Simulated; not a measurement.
# ZrTiN2 (P4/mmm): equation of state

How stiff is ZrTiN2 in PBEsol, and what volume does it want? The cell is scaled to several volumes.

Program: an electronic-structure code. These are calculated values, not measurements. Logs are shortened: lines on timing, memory, paths and dates and some standing lists are left out, and cuts for length are marked.

### Step 1. The crystal as given

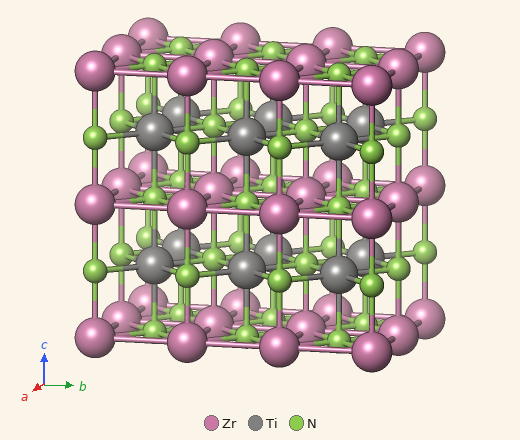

The structure, seen slightly off an axis (zirconium pink, titanium grey, nitrogen green).

The cell comes from a database or a generator and needn't be the stable form of this composition.

### Step 2. Single point, PBEsol, 10.46 Å³/atom (volume scaled by 0.94)

Contents of input.yaml:

```yaml
crystal:
  lattice:
    - [3.0942607638, 0.0, 0.0]
    - [0.0, 3.0942607638, 0.0]
    - [0.0, 0.0, 4.3686239244]
  atoms:
    - { symbol: Zr, position: [0.0, 0.0, 0.0] }
    - { symbol: Ti, position: [0.5, 0.5, 0.5] }
    - { symbol: "N", position: [0.5, 0.5, 0.0] }
    - { symbol: "N", position: [0.0, 0.0, 0.5] }
hamiltonian:
  xc: pbesol
  pseudopotentials: { kind: paw }
kpoints:
  mp_grid: { grid: [8, 8, 6] }
scf:
  occupations: { method: fermi_dirac, width: 0.05 }
output:
  forces: true
  stress: true
  eigenvalues: true
  write_density: true
  write_potential: true
  elf: true
  volumetric_format: npy
```

Potentials or basis: built-in PAW.

Run with:

```
dft run input.yaml --threads 2 --pin off --max-ram 5632MiB --backend cpu --events-out ev --progress --plain --runs-dir out
```

Log:

```text
Warning: RAYON_NUM_THREADS=2 ignored (pool sized by the plan → 2); use --threads N
Engine: dft, x86_64-unknown-linux-gnu
Pseudopotentials: kind: paw
Pseudopotential: Zr, paw, valence charge 12, recommended cutoff 420 eV (normal), Zr.paw
Pseudopotential: Ti, paw, valence charge 12, recommended cutoff 420 eV (normal), Ti.paw
Pseudopotential: N, paw, valence charge 5, recommended cutoff 420 eV (normal), N.paw
Functional definition: PBEsol
  exchange = pbesol_x
  correlation = pbesol_c
Crystal: 4 atoms, lattice volume = 41.827 Å³
Basis set: ecut = 420 eV, 823 PW (Γ), exchange–correlation on 48×48×60 points (8 copies of the dense FFT grid, shifted against one another)
Bands: 21, of which v1, the nominal top of the filled ones, is band 17 counted from 1 (16 counted from 0)
Symmetry: 16 space group operations
Space group: P4/mmm (ITA 123), of the structure as read, at distance tolerance 3.5e-5 Å
k-points: 60 of 384
Non-local potential: Zr, projectors of the file, l = 0: 3, l = 1: 2, l = 2: 2, l = 3: 2
Non-local potential: Ti, projectors of the file, l = 0: 3, l = 1: 2, l = 2: 3, l = 3: 1
Non-local potential: N, projectors of the file, l = 0: 2, l = 1: 2, l = 2: 1
PAW form: soft (Blöchl's): semilocal exchange-correlation on the pseudo side does not see the compensation charge
PAW frozen core: Zr, regenerated for the run's functional, and the local potential with it (the file was generated under x = pbe(κ = 0.804, μ = 0.2195149727645171), c = pbe(β = 0.06672455060314922))
PAW frozen core: Ti, regenerated for the run's functional, and the local potential with it (the file was generated under x = pbe(κ = 0.804, μ = 0.2195149727645171), c = pbe(β = 0.06672455060314922))
PAW frozen core: N, regenerated for the run's functional, and the local potential with it (the file was generated under x = pbe(κ = 0.804, μ = 0.2195149727645171), c = pbe(β = 0.06672455060314922))
PAW one-centre angular grid: Zr, 590 points (default); XC on 64 Gauss nodes
PAW one-centre angular grid: Ti, 590 points (default); XC on 64 Gauss nodes
PAW one-centre angular grid: N, 110 points (default); XC on 64 Gauss nodes
Initial density: superposition of atomic densities (neutral atoms: chi_scale 0, normalization atom), corrected by the library's trained network
Initial wavefunctions: pseudopotential atomic-orbital guess
Functional: x = pbesol(κ = 0.804, μ = 0.12345679012345678), c = pbesol(β = 0.046)
SCF iter   1: F=—  HF=-7366.855360 eV  |F-HF|=—  |Δ(HF+E_count)|=         —  Δρ=1.41e-2  dr2=8.91e-2  ethr=1.77e-3  ⟨swp⟩=4.8  Hψ=5452  notcnv=0
preconditioner: auto → Kerker (q_TF=auto, 2.636 Å⁻¹)  [metal: Δε(μ)=0.046 eV  Ē_g=13.690 eV  σ=0.050 eV  W_gap=0.22  n_scr=14 (ndim 8)  ℏωp=28.1 eV  f_vac=0.000  D(μ)=2.58/eV (n_scr^D=28)]
SCF iter   2: F=—  HF=-7366.835030 eV  |F-HF|=—  |Δ(HF+E_count)|=   2.03e-2  Δρ=4.57e-3  dr2=1.10e-2  ethr=2.62e-4  ⟨swp⟩=2.1  Hψ=2023  notcnv=0  defer=1
SCF iter   3: F=—  HF=-7366.832595 eV  |F-HF|=—  |Δ(HF+E_count)|=   2.44e-3  Δρ=9.94e-4  dr2=4.08e-4  ethr=3.22e-5  ⟨swp⟩=2.0  Hψ=1947  notcnv=0  defer=1
SCF iter   4: F=—  HF=-7366.832543 eV  |F-HF|=—  |Δ(HF+E_count)|=   5.15e-5  Δρ=1.43e-4  dr2=9.88e-6  ethr=1.20e-6  ⟨swp⟩=2.3  Hψ=1664  notcnv=0  defer=1
SCF iter   5: F=—  HF=-7366.832551 eV  |F-HF|=—  |Δ(HF+E_count)|=   7.91e-6  Δρ=5.10e-5  dr2=1.17e-6  ethr=2.91e-8  ⟨swp⟩=2.2  Hψ=1903  notcnv=0  defer=1
SCF iter   6: F=—  HF=-7366.832551 eV  |F-HF|=—  |Δ(HF+E_count)|=   2.81e-7  Δρ=1.26e-5  dr2=1.37e-7  ethr=3.43e-9  ⟨swp⟩=2.6  Hψ=2131  notcnv=0  defer=1
SCF iter   7: F=-7366.832551 eV  HF=-7366.832551 eV  |F-HF|=2.97e-9  |Δ(HF+E_count)|=   2.40e-8  Δρ=3.32e-6  dr2=5.47e-9  ethr=2.94e-10  ⟨swp⟩=7.4  Hψ=7037  notcnv=0
SCF 1 converged in 7 iterations: F = -7366.832551 eV  dr2 = 5.47e-9
SCF converged after 7 iterations
Free energy (F): -7366.832551 eV
Harris-Foulkes:  -7366.832551 eV  (|F-HF|=2.97e-9)
Internal energy: -7366.812362 eV  (E = F + TS)
E sigma→0 (E₀):  -7366.822456 eV
Entropy (-TS):   -0.020189 eV (-5.047 meV/atom)
Fermi energy:    17.811903 eV
--- Per-component energies (eV) ---
  E_band       = -98.724832
  E_kinetic    = 878.186132
  E_local      = -1391.733669  (includes V_loc(G=0)·N_el)
  E_nonlocal   = 178.086400
  E_hartree    = 498.648292
  E_xc         = -382.423738
  E_vxc        = -472.191585  (∫ρ·V_xc dr)
  E_paw        = -4166.243695  (= ΣΔE_a)
  E_vpaw       = -288.367940  (= ΣTr[D̂ρ^β])
  E_aug_tail   = 0.000320  (compensation charges beyond the density's cutoff)
  E_ewald      = -2981.693706
  E_core_change = 0.361302  (= ΣΔE_core)
  E_smearing   = -0.020189  (= −TS)
  E_closure    = 0.000000  (closes the sum)
  Σ components = -7366.832551   (vs F -7366.832551, Δ=0.00e0)
--- Forces (eV/Å), atoms counted from 1 ---
  atom   1  Zr     0.00000000     0.00000000     0.00000000
  atom   2  Ti     0.00000000    -0.00000000     0.00000000
  atom   3  N      0.00000000     0.00000000     0.00000000
  atom   4  N     -0.00000000    -0.00000000     0.00000000
  max |Σ_I F_I| component: 3.33e-29 eV/Å
--- Stress (GPa, compression-positive) ---
        6.292437       0.000000       0.000000
        0.000000       6.292437       0.000000
        0.000000       0.000000       7.065151
  P = ⅓ Tr σ = 6.5500 GPa (65.500 kbar)
--- Band table (eV; the first three rows and the last of 60) ---
  k-point 0: bands = ["-39.7337", "-31.1070", "-16.1610", "-16.0259", "-16.0259", "-9.4260", "-8.9965", "-8.9965", "1.1745", "2.0322", "12.7639", "14.4112", "14.7012", "14.7012", "15.4594", "15.4594", "15.5344", "17.2900", "17.2900", "17.3293", "18.5677"]
  k-point 1: bands = ["-39.7335", "-31.1072", "-16.1601", "-16.0253", "-16.0253", "-9.4677", "-8.9972", "-8.9972", "1.3668", "2.1464", "12.4017", "14.3234", "14.5536", "14.6311", "14.6311", "15.1383", "15.1383", "17.0638", "17.8439", "17.8439", "18.6083"]
  k-point 2: bands = ["-39.7332", "-31.1076", "-16.1582", "-16.0242", "-16.0242", "-9.5490", "-8.9985", "-8.9985", "1.7511", "2.4224", "11.7682", "12.6328", "14.4771", "14.4771", "14.7512", "14.7512", "14.9585", "16.4289", "18.6961", "18.8017", "18.8017"]
  k-point 59: bands = ["-39.6882", "-30.9329", "-16.2269", "-16.2269", "-16.1133", "-9.7420", "-9.7420", "-9.3708", "2.1106", "3.2568", "12.0489", "12.0489", "12.3074", "12.3585", "13.5331", "13.5331", "18.4169", "18.4169", "19.5898", "19.5898", "19.9428"]
```

Run time: 3.5 s. Hardware: 2 threads of AMD EPYC 7R43 (Zen 3), shared host; peak memory 0.42 GiB.

What came out:

```yaml
Free_energy: -7366.8326 eV
Pressure: 6.6 GPa
Band_gap_on_the_k_mesh: none (metal or under the smearing width)
```

Caveat: the pressure holds a Pulay correction of +0.5 GPa for the finite cutoff.

### Step 3. Single point, PBEsol, 10.68 Å³/atom (volume scaled by 0.96)

input.yaml, as its differences from that of step 2:

```diff
@@ -2,5 +2,5 @@
   lattice:
-    - [3.0942607638, 0.0, 0.0]
-    - [0.0, 3.0942607638, 0.0]
-    - [0.0, 0.0, 4.3686239244]
+    - [3.1160520505, 0.0, 0.0]
+    - [0.0, 3.1160520505, 0.0]
+    - [0.0, 0.0, 4.3993898952]
   atoms:
@@ -21,5 +21 @@
   eigenvalues: true
-  write_density: true
-  write_potential: true
-  elf: true
-  volumetric_format: npy
```

Potentials or basis: built-in PAW.

Run with:

```
dft run input.yaml --threads 2 --pin off --max-ram 5632MiB --backend cpu --events-out ev --progress --plain --runs-dir out
```

It took 3.7 s on 2 threads of AMD EPYC 7R43 (Zen 3), shared host; peak memory 0.42 GiB.

Results (log left out):

| Property | Result |
| --- | --- |
| Free energy | -7366.8517 eV |
| Pressure | 0.4 GPa |
| Band gap on the k mesh | none (metal or under the smearing width) |

Caveat: the pressure holds a Pulay correction of +0.5 GPa for the finite cutoff.

### Step 4. Single point, PBEsol, 10.90 Å³/atom (volume scaled by 0.98)

input.yaml, as its differences from that of step 3:

```diff
@@ -2,5 +2,5 @@
   lattice:
-    - [3.1160520505, 0.0, 0.0]
-    - [0.0, 3.1160520505, 0.0]
-    - [0.0, 0.0, 4.3993898952]
+    - [3.1375427438, 0.0, 0.0]
+    - [0.0, 3.1375427438, 0.0]
+    - [0.0, 0.0, 4.429731474]
   atoms:
```

Run with:

```
dft run input.yaml --threads 2 --pin off --max-ram 5632MiB --backend cpu --events-out ev --progress --plain --runs-dir out
```

It took 3.3 s on 2 threads of AMD EPYC 7R43 (Zen 3), shared host; peak memory 0.41 GiB.

It converged, with:

```
Free energy            : -7366.8386 eV
Pressure               : -5.0 GPa
Band gap on the k mesh : none (metal or under the smearing width)
```

Caveat: the pressure holds a Pulay correction of +0.4 GPa for the finite cutoff.

### Step 5. Single point, PBEsol, 11.12 Å³/atom

input.yaml, as its differences from that of step 4:

```diff
@@ -2,5 +2,5 @@
   lattice:
-    - [3.1375427438, 0.0, 0.0]
-    - [0.0, 3.1375427438, 0.0]
-    - [0.0, 0.0, 4.429731474]
+    - [3.158743, 0.0, 0.0]
+    - [0.0, 3.158743, 0.0]
+    - [0.0, 0.0, 4.459663]
   atoms:
```

Run with:

```
dft run input.yaml --threads 2 --pin off --max-ram 5632MiB --backend cpu --events-out ev --progress --plain --runs-dir out
```

Run time: 2.5 s. Hardware: 2 threads of AMD EPYC 7R43 (Zen 3), shared host; peak memory 0.41 GiB.

Results (log left out):

```yaml
Free_energy: -7366.7968 eV
Pressure: -9.9 GPa
Band_gap_on_the_k_mesh: none (metal or under the smearing width)
```

Caveat: the pressure holds a Pulay correction of +0.4 GPa for the finite cutoff.

### Step 6. Single point, PBEsol, 11.35 Å³/atom (volume scaled by 1.02)

input.yaml, as its differences from that of step 5:

```diff
@@ -2,5 +2,5 @@
   lattice:
-    - [3.158743, 0.0, 0.0]
-    - [0.0, 3.158743, 0.0]
-    - [0.0, 0.0, 4.459663]
+    - [3.1796624375, 0.0, 0.0]
+    - [0.0, 3.1796624375, 0.0]
+    - [0.0, 0.0, 4.4891980528]
   atoms:
```

Potentials or basis: built-in PAW.

Run with:

```
dft run input.yaml --threads 2 --pin off --max-ram 5632MiB --backend cpu --events-out ev --progress --plain --runs-dir out
```

It took 3.2 s on 2 threads of AMD EPYC 7R43 (Zen 3), shared host; peak memory 0.41 GiB.

It converged, with:

| Quantity | Value |
| --- | --- |
| Free energy | -7366.7290 eV |
| Pressure | -14.3 GPa |
| Band gap on the k mesh | none (metal or under the smearing width) |

Caveat: the pressure holds a Pulay correction of +0.4 GPa for the finite cutoff.

### Step 7. Single point, PBEsol, 11.57 Å³/atom (volume scaled by 1.04)

input.yaml, as its differences from that of step 6:

```diff
@@ -2,5 +2,5 @@
   lattice:
-    - [3.1796624375, 0.0, 0.0]
-    - [0.0, 3.1796624375, 0.0]
-    - [0.0, 0.0, 4.4891980528]
+    - [3.2003101747, 0.0, 0.0]
+    - [0.0, 3.2003101747, 0.0]
+    - [0.0, 0.0, 4.5183495063]
   atoms:
@@ -21 +21,5 @@
   eigenvalues: true
+  write_density: true
+  write_potential: true
+  elf: true
+  volumetric_format: npy
```

Run with:

```
dft run input.yaml --threads 2 --pin off --max-ram 5632MiB --backend cpu --events-out ev --progress --plain --runs-dir out
```

Run time: 5.2 s. Hardware: 2 threads of AMD EPYC 7R43 (Zen 3), shared host; peak memory 0.42 GiB.

Results (log left out):

- Free energy: -7366.6382 eV
- Pressure: -18.3 GPa
- Band gap on the k mesh: none (metal or under the smearing width)

Caveat: the pressure holds a Pulay correction of +0.4 GPa for the finite cutoff.

### Step 8. Single point, PBEsol, 11.79 Å³/atom (volume scaled by 1.06)

input.yaml, as its differences from that of step 7:

```diff
@@ -2,5 +2,5 @@
   lattice:
-    - [3.2003101747, 0.0, 0.0]
-    - [0.0, 3.2003101747, 0.0]
-    - [0.0, 0.0, 4.5183495063]
+    - [3.2206948655, 0.0, 0.0]
+    - [0.0, 3.2206948655, 0.0]
+    - [0.0, 0.0, 4.5471295785]
   atoms:
@@ -21,5 +21 @@
   eigenvalues: true
-  write_density: true
-  write_potential: true
-  elf: true
-  volumetric_format: npy
```

Run with:

```
dft run input.yaml --threads 2 --pin off --max-ram 5632MiB --backend cpu --events-out ev --progress --plain --runs-dir out
```

Wall time 4.2 s (2 threads of AMD EPYC 7R43 (Zen 3), shared host); peak memory 0.42 GiB.

Results (log left out):

* Free energy: -7366.5265 eV
* Pressure: -21.8 GPa
* Band gap on the k mesh: none (metal or under the smearing width)

Caveat: the pressure holds a Pulay correction of +0.4 GPa for the finite cutoff.

### Step 9. Equation of state, PBEsol

Potentials or basis: built-in PAW.

This step only gathers the single runs of the series.

What came out:

* Equilibrium volume: 10.70 Å³/atom
* Bulk modulus at fixed shape and positions: 276 GPa
* Pressure derivative of the bulk modulus: 4.3

Energy against volume, from the lowest point:
```tsv
volume (Å³/atom)	energy (meV/atom)
10.457	4.78
10.679	0.00
10.902	3.27
11.124	13.72
11.347	30.66
11.569	53.38
11.792	81.28
```

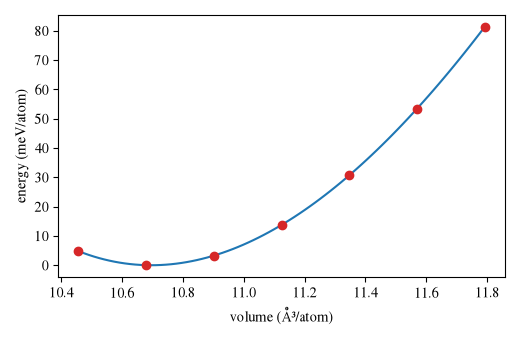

The points and the Birch-Murnaghan fit.

Caveat: the cell was scaled at fixed shape and fractional positions, which overstates the stiffness of a crystal with free parameters, most of all of layers and chains.
